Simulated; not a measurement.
# Geometry relaxation, with input and output: Si (part 1 of 2)

Si (slab, 10 atoms in the cell), computed with DFT PBEsol, scalar-relativistic, plane waves, PAW, no spin polarisation.

The structure derives from a Materials Project entry. The input holds or restrains some coordinates. It belongs to a series of runs on one base structure; here: clean slab, lower half held. Figures and captions count atoms from 1; the log counts them from 0 in places.

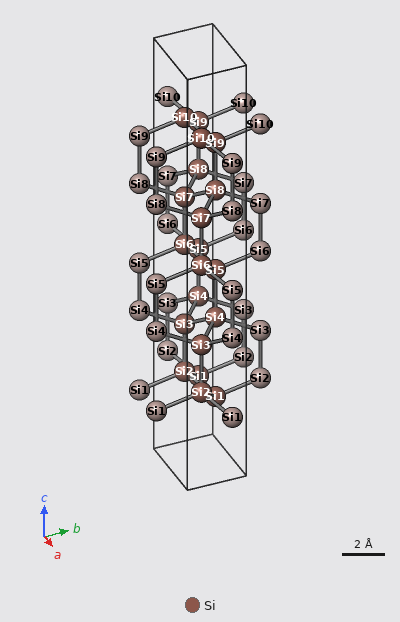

The structure as given in the input (ball-and-stick view of the 2 × 1 repeat of the cell, with the vacuum cut short, seen slightly off an axis; neighbours outside the cell are drawn fainter; atoms are numbered from 1 in the order of the input). An atom can appear more than once, as a periodic image. Near neighbours in the periodic cell (some may lie outside the picture): Si has 3 Si at 2.35 Å; Si has 4 Si at 2.35 to 2.37 Å.

Summary

- outcome: converged under the restraints of the input
- electrons treated: 40
- free energy: −6212.0410 eV
- work function, top face: 4.71 eV
- work function, bottom face: 4.84 eV
- Fermi energy: 0.897 eV
- gap on the k-point mesh: none (metallic)
- final volume: 385.74 Å³
- work function (upper face): 4.71 eV
- largest force (length of the vector) at the end, held atoms and coordinates included: 0.670 eV/Å
- hardware: 1 thread of Intel Xeon @ 2.50GHz (Skylake/Cascade Lake), 189 GiB of memory available, shared host
- wall time: 2.8 min
- peak memory: 0.55 GiB

Input file
```yaml
crystal:
  lattice:
    - [3.8248883482, 0.0, 0.0]
    - [-1.9124441741, 3.3124504762, 0.0]
    - [0.0, 0.0, 30.445432663]
  atoms:
    - { symbol: Si, position: [0.3333333333, 0.6666666667, 0.2791880179] }
    - { symbol: Si, position: [0.6666666667, 0.3333333333, 0.3053604445] }
    - { symbol: Si, position: [0.6666666667, 0.3333333333, 0.3830509023] }
    - { symbol: Si, position: [0.3333333333, 0.6666666667, 0.4092233289] }
    - { symbol: Si, position: [0.3333333333, 0.6666666667, 0.4869137867] }
    - { symbol: Si, position: [0.6666666667, 0.3333333333, 0.5130862133] }
    - { symbol: Si, position: [0.6666666667, 0.3333333333, 0.5907766711] }
    - { symbol: Si, position: [0.3333333333, 0.6666666667, 0.6169490977] }
    - { symbol: Si, position: [0.3333333333, 0.6666666667, 0.6946395555] }
    - { symbol: Si, position: [0.6666666667, 0.3333333333, 0.7208119821] }
basis:
  ecutwfc: 420
kpoints:
  mp_grid: { grid: [9, 9, 1] }
hamiltonian:
  xc: pbesol
scf:
  occupations: { method: gaussian, width: 0.05 }
output:
  forces: true
  eigenvalues: true
  write_density: true
  write_potential: true
  elf: true
  volumetric_format: npy
relax:
  adjacent_minimum: "off"
  f_tol: 0.03
  max_steps: 70
  constraints: [{ sites: [0, 1, 2, 3, 4] }]
efield:
  axis: 3
  dipole_correction: true
  ramp_width: 0.04
```

Launched with:
```bash
dft run input.yaml --threads 1 --pin off --max-ram 2560MiB --backend cpu --events-out ev --progress --plain --runs-dir out
```

What the program printed
```
Engine: dft, x86_64-unknown-linux-gnu
Pseudopotentials: kind: paw
Pseudopotential: Si, paw, valence charge 4, recommended cutoff 420 eV (normal), Si.paw
Functional definition: PBEsol
  exchange = pbesol_x
  correlation = pbesol_c
Crystal: 10 atoms, lattice volume = 385.736 Å³
Basis set: ecut = 420 eV, 7517 PW (Γ), exchange–correlation on 54×54×432 points (8 copies of the dense FFT grid, shifted against one another)
Bands: 30, of which v1, the nominal top of the filled ones, is band 20 counted from 1 (19 counted from 0)
Symmetry: 6 space group operations
k-points: 12 of 81 (time reversal used)
Non-local potential: Si, projectors of the file, l = 0: 2, l = 1: 2, l = 2: 2
PAW form: soft (Blöchl's): semilocal exchange-correlation on the pseudo side does not see the compensation charge
PAW frozen core: Si, regenerated for the run's functional, and the local potential with it (the file was generated under x = pbe(κ = 0.804, μ = 0.2195149727645171), c = pbe(β = 0.06672455060314922))
PAW one-centre angular grid: Si, 110 points (default); XC on 64 Gauss nodes
Initial density: superposition of atomic densities (neutral atoms: chi_scale 0, normalization atom), corrected by the library's trained network
Initial wavefunctions: pseudopotential atomic-orbital guess
Functional: x = pbesol(κ = 0.804, μ = 0.12345679012345678), c = pbesol(β = 0.046)
SCF iter   1: F=—  HF=-6212.027458 eV  |F-HF|=—  |Δ(HF+E_count)|=         —  Δρ=3.12e-3  dr2=2.36e-1  ethr=1.77e-3  p=0.000 e·Å  D=4.77e-14 V/Å  ΔV_dip=-0.00 eV  dr2_dipole=5.06e-8  V_vac-E_F(+/−)=5.12/5.12 eV  ⟨swp⟩=8.8  Hψ=2363  notcnv=0  defer=11
efield: sawtooth ramp at fractional position 0.9800 (placed from the atoms, in the widest stretch of the axis that holds none; the zero of the levels goes with the place), width 0.0400; the density the first Hamiltonian is built on has a dipole p = 0.000 e·Å; the dipole correction subtracts the counter field D = 4.77e-14 V/Å, which shifts the + side's vacuum level by -0.00 eV against the − side's; the planar-averaged density in the ramp window peaks in size at 2.0e-5 e/Å³
preconditioner: auto → LDOS  [metal: Δε(μ)=0.023 eV  Ē_g=7.493 eV  σ=0.050 eV  W_gap=0.24  n_scr=18 (ndim 8)  ℏωp=12.0 eV  f_vac=0.422  D(μ)=11.29/eV (n_scr^D=100)  β→1.0]
SCF iter   2: F=—  HF=-6212.008353 eV  |F-HF|=—  |Δ(HF+E_count)|=   1.91e-2  Δρ=1.44e-3  dr2=1.28e-1  ethr=5.89e-4  p=-0.000 e·Å  D=-5.84e-7 V/Å  ΔV_dip=0.00 eV  dr2_dipole=3.57e-7  V_vac-E_F(+/−)=5.04/5.04 eV  ⟨swp⟩=1.7  Hψ=484  notcnv=0  defer=30
SCF iter   3: F=—  HF=-6212.005114 eV  |F-HF|=—  |Δ(HF+E_count)|=   3.24e-3  Δρ=9.57e-4  dr2=5.32e-2  ethr=3.21e-4  p=-0.000 e·Å  D=-2.60e-6 V/Å  ΔV_dip=0.00 eV  dr2_dipole=2.22e-7  V_vac-E_F(+/−)=4.97/4.97 eV  ⟨swp⟩=1.0  Hψ=321  notcnv=0  defer=39
SCF iter   4: F=—  HF=-6212.001897 eV  |F-HF|=—  |Δ(HF+E_count)|=   3.22e-3  Δρ=5.76e-4  dr2=1.06e-2  ethr=1.33e-4  p=-0.000 e·Å  D=-9.28e-7 V/Å  ΔV_dip=0.00 eV  dr2_dipole=1.90e-7  V_vac-E_F(+/−)=4.86/4.86 eV  ⟨swp⟩=1.3  Hψ=326  notcnv=0  defer=39
SCF iter   5: F=—  HF=-6212.001307 eV  |F-HF|=—  |Δ(HF+E_count)|=   5.89e-4  Δρ=2.85e-4  dr2=1.04e-3  ethr=2.64e-5  p=0.000 e·Å  D=1.94e-7 V/Å  ΔV_dip=-0.00 eV  dr2_dipole=6.50e-9  V_vac-E_F(+/−)=4.83/4.83 eV  ⟨swp⟩=1.3  Hψ=346  notcnv=0  defer=39
SCF iter   6: F=—  HF=-6212.001268 eV  |F-HF|=—  |Δ(HF+E_count)|=   3.91e-5  Δρ=9.52e-5  dr2=1.36e-4  ethr=2.60e-6  p=0.000 e·Å  D=2.59e-7 V/Å  ΔV_dip=-0.00 eV  dr2_dipole=3.03e-10  V_vac-E_F(+/−)=4.83/4.83 eV  ⟨swp⟩=2.6  Hψ=500  notcnv=0  defer=39
SCF iter   7: F=-6212.001239 eV  HF=-6212.001251 eV  |F-HF|=1.13e-5  |Δ(HF+E_count)|=   1.77e-5  Δρ=3.81e-5  dr2=1.87e-5  ethr=5.63e-8  p=0.000 e·Å  D=1.22e-7 V/Å  ΔV_dip=-0.00 eV  dr2_dipole=7.96e-10  V_vac-E_F(+/−)=4.83/4.83 eV  ⟨swp⟩=21.3  Hψ=4145  notcnv=0
SCF 1 converged in 7 iterations: F = -6212.001239 eV  dr2 = 1.87e-5
  greatest PAW one-centre occupation: 0.668 electrons in one spin orbital (limit 2), on the Si atom at site 0 (counted from 0), in its partial waves of l = 0
relax step   1: F+E_penalty+E_count = -6212.00123918 eV  Δ(F+E_penalty+E_count) = +0.000e0 eV  max|allowed force component| = 6.755e-1 eV/Å  Δτ_max = 0.0000 Å  (7 SCF iters, dr2 threshold 2.25e-5 eV, accepted)
Initial density: handed on by an earlier stage of this run
Initial wavefunctions: those handed on with the density
SCF iter   1: F=—  HF=-6212.042089 eV  |F-HF|=—  |Δ(HF+E_count)|=         —  Δρ=2.88e-3  dr2=1.51e0  ethr=3.10e-3  p=0.000 e·Å  D=1.20e-7 V/Å  ΔV_dip=-0.00 eV  dr2_dipole=1.39e0  V_vac-E_F(+/−)=4.79/4.79 eV  ⟨swp⟩=2.1  Hψ=644  notcnv=0  defer=38
efield: sawtooth ramp at fractional position 0.9800 (handed on by an earlier solve), width 0.0400; the density the first Hamiltonian is built on has a dipole p = 0.000 e·Å; the dipole correction subtracts the counter field D = 1.20e-7 V/Å, which shifts the + side's vacuum level by -0.00 eV against the − side's; the planar-averaged density in the ramp window peaks in size at 5.0e-7 e/Å³
preconditioner: auto → LDOS  [metal: Δε(μ)=0.026 eV  Ē_g=7.520 eV  σ=0.050 eV  W_gap=0.28  n_scr=18 (ndim 8)  ℏωp=12.0 eV  f_vac=0.428  D(μ)=10.95/eV (n_scr^D=98)  β→1.0]
SCF iter   2: F=—  HF=-6212.035483 eV  |F-HF|=—  |Δ(HF+E_count)|=   6.61e-3  Δρ=4.52e-4  dr2=1.03e-2  ethr=3.10e-3  p=0.004 e·Å  D=1.96e-3 V/Å  ΔV_dip=-0.06 eV  dr2_dipole=6.98e-3  V_vac-E_F(+/−)=4.77/4.83 eV  ⟨swp⟩=1.0  Hψ=456  notcnv=0  defer=38
SCF iter   3: F=—  HF=-6212.035596 eV  |F-HF|=—  |Δ(HF+E_count)|=   1.14e-4  Δρ=2.67e-4  dr2=4.37e-3  ethr=2.56e-5  p=0.005 e·Å  D=2.21e-3 V/Å  ΔV_dip=-0.07 eV  dr2_dipole=2.56e-3  V_vac-E_F(+/−)=4.76/4.83 eV  ⟨swp⟩=1.5  Hψ=332  notcnv=0  defer=38
SCF iter   4: F=—  HF=-6212.035479 eV  |F-HF|=—  |Δ(HF+E_count)|=   1.18e-4  Δρ=1.55e-4  dr2=1.21e-3  ethr=1.09e-5  p=0.005 e·Å  D=2.39e-3 V/Å  ΔV_dip=-0.07 eV  dr2_dipole=7.72e-5  V_vac-E_F(+/−)=4.76/4.83 eV  ⟨swp⟩=1.5  Hψ=345  notcnv=0  defer=38
SCF iter   5: F=—  HF=-6212.035378 eV  |F-HF|=—  |Δ(HF+E_count)|=   1.00e-4  Δρ=8.28e-5  dr2=2.91e-4  ethr=3.02e-6  p=0.006 e·Å  D=2.62e-3 V/Å  ΔV_dip=-0.08 eV  dr2_dipole=9.98e-5  V_vac-E_F(+/−)=4.76/4.84 eV  ⟨swp⟩=2.0  Hψ=442  notcnv=0  defer=38
SCF iter   6: F=—  HF=-6212.035361 eV  |F-HF|=—  |Δ(HF+E_count)|=   1.70e-5  Δρ=3.04e-5  dr2=4.39e-5  ethr=7.28e-7  p=0.006 e·Å  D=2.83e-3 V/Å  ΔV_dip=-0.09 eV  dr2_dipole=1.41e-5  V_vac-E_F(+/−)=4.75/4.84 eV  ⟨swp⟩=1.7  Hψ=382  notcnv=0  defer=38
SCF iter   7: F=-6212.035357 eV  HF=-6212.035361 eV  |F-HF|=4.40e-6  |Δ(HF+E_count)|=   4.16e-7  Δρ=1.26e-5  dr2=3.56e-6  ethr=7.13e-8  p=0.006 e·Å  D=2.91e-3 V/Å  ΔV_dip=-0.09 eV  dr2_dipole=1.57e-6  V_vac-E_F(+/−)=4.75/4.84 eV  ⟨swp⟩=23.8  Hψ=4079  notcnv=0
SCF 2 converged in 7 iterations: F = -6212.035357 eV  dr2 = 3.56e-6
relax step   2: F+E_penalty+E_count = -6212.03535663 eV  Δ(F+E_penalty+E_count) = -3.412e-2 eV  max|allowed force component| = 3.097e-1 eV/Å  Δτ_max = 0.0770 Å  (7 SCF iters, dr2 threshold 2.85e-5 eV, accepted)
iter 1 solved again at ethr=8.75e-4 eV; its pass at ethr=3.10e-3 eV (dr2=3.50e-1 eV) is discarded
SCF iter   1: F=—  HF=-6212.043029 eV  |F-HF|=—  |Δ(HF+E_count)|=         —  Δρ=1.37e-3  dr2=3.29e-1  ethr=8.75e-4  p=0.006 e·Å  D=2.91e-3 V/Å  ΔV_dip=-0.09 eV  dr2_dipole=2.92e-1  V_vac-E_F(+/−)=4.73/4.82 eV  ⟨swp⟩=1.0  Hψ=1073  notcnv=0  defer=42
efield: sawtooth ramp at fractional position 0.9800 (handed on by an earlier solve), width 0.0400; the density the first Hamiltonian is built on has a dipole p = 0.006 e·Å; the dipole correction subtracts the counter field D = 2.91e-3 V/Å, which shifts the + side's vacuum level by -0.09 eV against the − side's; the planar-averaged density in the ramp window peaks in size at 1.6e-7 e/Å³
preconditioner: auto → LDOS  [insulator: Δε(μ)=0.063 eV  Ē_g=7.522 eV  σ=0.050 eV  W_gap=0.53  n_scr=18 (ndim 8)  ℏωp=12.0 eV  f_vac=0.428  D(μ)=11.54/eV (n_scr^D=100)  ε∞_Penn≈3.5  β→1.0]
SCF iter   2: F=—  HF=-6212.040857 eV  |F-HF|=—  |Δ(HF+E_count)|=   2.17e-3  Δρ=3.59e-4  dr2=2.34e-2  ethr=8.22e-4  p=0.008 e·Å  D=3.91e-3 V/Å  ΔV_dip=-0.12 eV  dr2_dipole=2.02e-2  V_vac-E_F(+/−)=4.71/4.83 eV  ⟨swp⟩=1.0  Hψ=313  notcnv=0  defer=42
SCF iter   3: F=—  HF=-6212.040683 eV  |F-HF|=—  |Δ(HF+E_count)|=   1.74e-4  Δρ=1.20e-4  dr2=4.13e-4  ethr=5.86e-5  p=0.009 e·Å  D=4.25e-3 V/Å  ΔV_dip=-0.13 eV  dr2_dipole=3.01e-4  V_vac-E_F(+/−)=4.71/4.84 eV  ⟨swp⟩=1.0  Hψ=313  notcnv=0  defer=42
SCF iter   4: F=—  HF=-6212.040762 eV  |F-HF|=—  |Δ(HF+E_count)|=   7.89e-5  Δρ=6.62e-5  dr2=9.71e-5  ethr=1.03e-6  p=0.009 e·Å  D=4.24e-3 V/Å  ΔV_dip=-0.13 eV  dr2_dipole=2.73e-5  V_vac-E_F(+/−)=4.71/4.84 eV  ⟨swp⟩=2.0  Hψ=429  notcnv=0  defer=42
SCF iter   5: F=—  HF=-6212.040755 eV  |F-HF|=—  |Δ(HF+E_count)|=   6.82e-6  Δρ=3.96e-5  dr2=5.80e-5  ethr=2.43e-7  p=0.009 e·Å  D=4.21e-3 V/Å  ΔV_dip=-0.13 eV  dr2_dipole=2.83e-5  V_vac-E_F(+/−)=4.71/4.84 eV  ⟨swp⟩=1.9  Hψ=403  notcnv=0  defer=42
SCF iter   6: F=—  HF=-6212.040753 eV  |F-HF|=—  |Δ(HF+E_count)|=   2.61e-6  Δρ=1.39e-5  dr2=1.22e-5  ethr=1.45e-7  p=0.009 e·Å  D=4.18e-3 V/Å  ΔV_dip=-0.13 eV  dr2_dipole=1.60e-6  V_vac-E_F(+/−)=4.71/4.84 eV  ⟨swp⟩=1.5  Hψ=327  notcnv=0  defer=42
iter 7 did not close the SCF: its close was put off until two iterations running show no level that it waits for move by more than its bar (scf_convergence_deferred on its scf_iter line)
SCF iter   7: F=-6212.040750 eV  HF=-6212.040752 eV  |F-HF|=2.66e-6  |Δ(HF+E_count)|=   1.95e-7  Δρ=6.49e-6  dr2=2.72e-6  ethr=1.50e-8  p=0.009 e·Å  D=4.15e-3 V/Å  ΔV_dip=-0.13 eV  dr2_dipole=1.16e-7  V_vac-E_F(+/−)=4.71/4.84 eV  ⟨swp⟩=21.2  Hψ=3640  notcnv=0
SCF iter   8: F=-6212.040752 eV  HF=-6212.040752 eV  |F-HF|=4.19e-7  |Δ(HF+E_count)|=   1.98e-7  Δρ=3.30e-6  dr2=5.11e-7  ethr=6.80e-9  p=0.009 e·Å  D=4.14e-3 V/Å  ΔV_dip=-0.13 eV  dr2_dipole=2.73e-10  V_vac-E_F(+/−)=4.71/4.84 eV  ⟨swp⟩=9.6  Hψ=2656  notcnv=0
SCF 3 converged in 8 iterations: F = -6212.040752 eV  dr2 = 5.11e-7
relax step   3: F+E_penalty+E_count = -6212.04075179 eV  Δ(F+E_penalty+E_count) = -5.395e-3 eV  max|allowed force component| = 4.937e-2 eV/Å  Δτ_max = 0.0290 Å  (8 SCF iters, dr2 threshold 5.99e-6 eV, accepted)
SCF iter   1: F=—  HF=-6212.040866 eV  |F-HF|=—  |Δ(HF+E_count)|=         —  Δρ=1.75e-4  dr2=2.87e-4  ethr=7.08e-4  p=0.009 e·Å  D=4.14e-3 V/Å  ΔV_dip=-0.13 eV  dr2_dipole=4.13e-5  V_vac-E_F(+/−)=4.71/4.84 eV  ⟨swp⟩=1.8  Hψ=567  notcnv=0  defer=21
efield: sawtooth ramp at fractional position 0.9800 (handed on by an earlier solve), width 0.0400; the density the first Hamiltonian is built on has a dipole p = 0.009 e·Å; the dipole correction subtracts the counter field D = 4.14e-3 V/Å, which shifts the + side's vacuum level by -0.13 eV against the − side's; the planar-averaged density in the ramp window peaks in size at 8.5e-8 e/Å³
preconditioner: auto → LDOS  [metal: Δε(μ)=0.004 eV  Ē_g=7.521 eV  σ=0.050 eV  W_gap=0.05  n_scr=18 (ndim 8)  ℏωp=12.0 eV  f_vac=0.428  D(μ)=11.62/eV (n_scr^D=100)  β→1.0]
SCF iter   2: F=—  HF=-6212.040885 eV  |F-HF|=—  |Δ(HF+E_count)|=   1.89e-5  Δρ=6.98e-5  dr2=3.73e-4  ethr=7.17e-7  p=0.009 e·Å  D=4.08e-3 V/Å  ΔV_dip=-0.12 eV  dr2_dipole=2.33e-4  V_vac-E_F(+/−)=4.71/4.84 eV  ⟨swp⟩=2.3  Hψ=683  notcnv=0  defer=41
SCF iter   3: F=—  HF=-6212.040879 eV  |F-HF|=—  |Δ(HF+E_count)|=   5.85e-6  Δρ=4.81e-5  dr2=6.55e-5  ethr=7.17e-7  p=0.009 e·Å  D=4.05e-3 V/Å  ΔV_dip=-0.12 eV  dr2_dipole=6.45e-6  V_vac-E_F(+/−)=4.71/4.84 eV  ⟨swp⟩=1.0  Hψ=318  notcnv=0  defer=41
SCF iter   4: F=—  HF=-6212.040973 eV  |F-HF|=—  |Δ(HF+E_count)|=   9.38e-5  Δρ=2.99e-5  dr2=3.82e-5  ethr=1.64e-7  p=0.009 e·Å  D=4.04e-3 V/Å  ΔV_dip=-0.12 eV  dr2_dipole=2.32e-5  V_vac-E_F(+/−)=4.71/4.84 eV  ⟨swp⟩=1.0  Hψ=318  notcnv=0  defer=41
SCF iter   5: F=—  HF=-6212.040972 eV  |F-HF|=—  |Δ(HF+E_count)|=   5.07e-7  Δρ=2.64e-5  dr2=4.03e-5  ethr=9.56e-8  p=0.009 e·Å  D=4.06e-3 V/Å  ΔV_dip=-0.12 eV  dr2_dipole=3.12e-5  V_vac-E_F(+/−)=4.71/4.84 eV  ⟨swp⟩=1.0  Hψ=318  notcnv=0  defer=41
SCF iter   6: F=—  HF=-6212.040971 eV  |F-HF|=—  |Δ(HF+E_count)|=   1.17e-6  Δρ=6.64e-6  dr2=3.16e-6  ethr=9.56e-8  p=0.009 e·Å  D=4.10e-3 V/Å  ΔV_dip=-0.12 eV  dr2_dipole=1.30e-6  V_vac-E_F(+/−)=4.71/4.84 eV  ⟨swp⟩=1.0  Hψ=318  notcnv=0  defer=41
SCF iter   7: F=—  HF=-6212.040971 eV  |F-HF|=—  |Δ(HF+E_count)|=   7.35e-8  Δρ=2.83e-6  dr2=4.96e-7  ethr=7.89e-9  p=0.009 e·Å  D=4.11e-3 V/Å  ΔV_dip=-0.13 eV  dr2_dipole=2.03e-7  V_vac-E_F(+/−)=4.71/4.84 eV  ⟨swp⟩=2.2  Hψ=449  notcnv=0  defer=41
SCF iter   8: F=—  HF=-6212.040971 eV  |F-HF|=—  |Δ(HF+E_count)|=   9.09e-9  Δρ=1.51e-6  dr2=1.30e-7  ethr=1.24e-9  p=0.009 e·Å  D=4.11e-3 V/Å  ΔV_dip=-0.13 eV  dr2_dipole=2.42e-8  V_vac-E_F(+/−)=4.71/4.84 eV  ⟨swp⟩=1.2  Hψ=328  notcnv=0  defer=41
SCF iter   9: F=-6212.040971 eV  HF=-6212.040971 eV  |F-HF|=1.44e-8  |Δ(HF+E_count)|=   4.98e-9  Δρ=7.98e-7  dr2=2.16e-8  ethr=2.50e-10  p=0.009 e·Å  D=4.11e-3 V/Å  ΔV_dip=-0.13 eV  dr2_dipole=3.92e-11  V_vac-E_F(+/−)=4.71/4.84 eV  ⟨swp⟩=16.0  Hψ=2749  notcnv=0
SCF 4 converged in 9 iterations: F = -6212.040971 eV  dr2 = 2.16e-8
relax step   4: F+E_penalty+E_count = -6212.04097092 eV  Δ(F+E_penalty+E_count) = -2.191e-4 eV  max|allowed force component| = 5.714e-3 eV/Å  Δτ_max = 0.0074 Å  (9 SCF iters, accepted)
```
